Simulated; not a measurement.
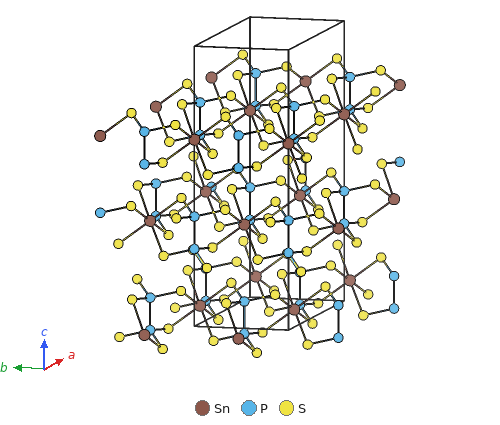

SnP₂S₆ (space group R3, No. 146): the end point of a relaxation with DFT, PBE-D4, plane waves, PAW.

Bonds are taken as P–P below 2.5 Å, P–S below 2.3 Å and S–Sn below 2.9 Å; no other contact counts. The graph is simplified in the usual way: terminal and isolated atoms are pruned, two-connected atoms become edges.

Q: What kind of net remains, and which atoms are its nodes?

A: A binodal (4,6)-connected, two-periodic (layers) net: P is a 4-connected node; Sn is a 6-connected node, in the ratio 2:1. S becomes part of the edges.

Q: How do the layers lie?

A: The layers lie parallel to (001).

Q: How many nodes does the smallest cycle have?

A: Three.

Timing: the PBE-D4 relaxation behind this (9 atoms in its input) needed 7.7 s (wall time) on 8 threads of Intel Xeon Platinum 8488C (Sapphire Rapids). The host was shared with other jobs. The program was a development build.
